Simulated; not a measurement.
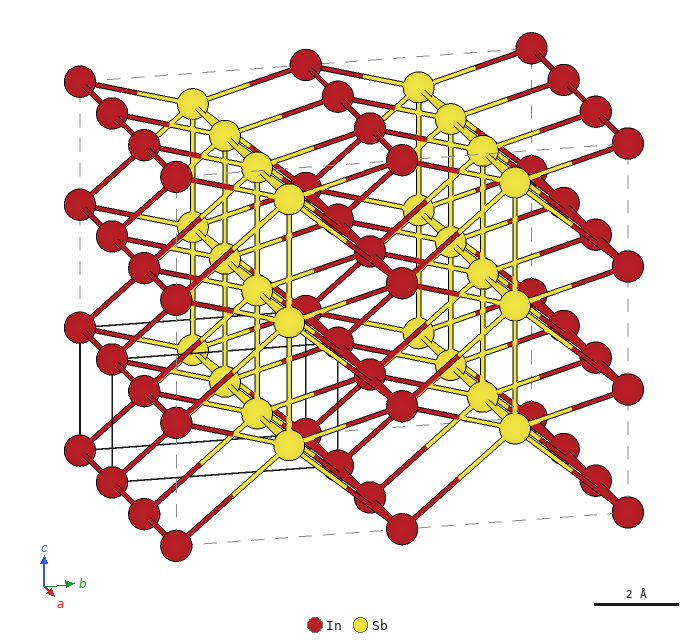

A ball-and-stick rendering, viewed slightly off an axis. The conventional unit cell (solid box) is repeated to 3×2×3 cells. Cell: a = 2.919 Å, b = 5.618 Å, c = 3.066 Å, α = 90.00°, β = 90.00°, γ = 90.00°.

- The material is InSb.
- The structure has Pmm2 (No. 25) symmetry and a primitive orthorhombic lattice.
- The cell has 2 atoms, namely 1 In, 1 Sb.

The initial geometry was a structure as deposited in the Crystallography Open Database. Earlier steps of the study may have refined or changed the cell and positions. A calculation with the program used it as input.

At this level of theory the cell isn't at rest (compressed, at 8 GPa), so its distances can differ from those at equilibrium, the more so the softer the solid.

Time and hardware: the r2SCAN single point behind this (2 atoms in its input) took 14 s of wall time on 4 threads of Arm Neoverse V1, with a peak memory of 0.64 GiB. The host was shared, so the time is rough. The program was a development build.
